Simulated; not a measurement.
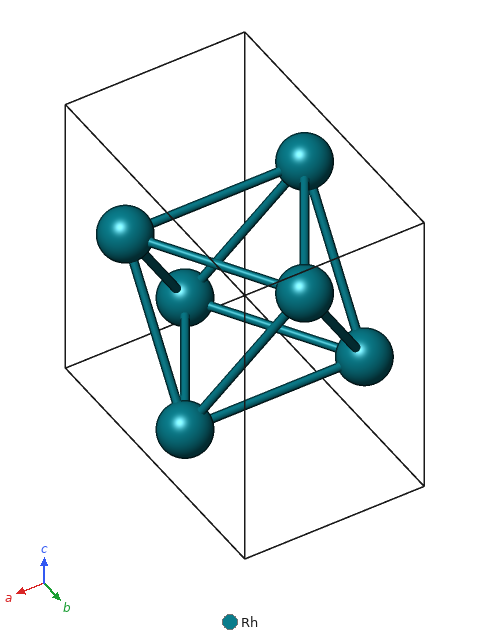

Shown here is a ball-and-stick view of the crystal, taken along [111]. The parallelepiped is the conventional unit cell.

The cell is given by a = 2.726 Å, b = 4.719 Å, c = 4.387 Å, α = 90.00°, β = 93.22°, γ = 90.00°.

> How many atoms does the cell contain?

4 (rhodium), counting shared atoms by their share.

> What are the crystal system and the lattice centring?

Base-centred monoclinic.

> Describe the bonded network.

The bonds build a three-dimensional framework.

The structure was taken from a structure listed in the Materials Project. The cell was then strained or its atoms displaced on purpose. The program was used for an electronic-structure calculation on it.

Run time: the PBE single point behind this (2 atoms in its input) took 38 s on one thread of Intel Xeon Gold 6455B (Sapphire Rapids), with a peak memory of 1.2 GiB. The host was shared, and the program was a development build.
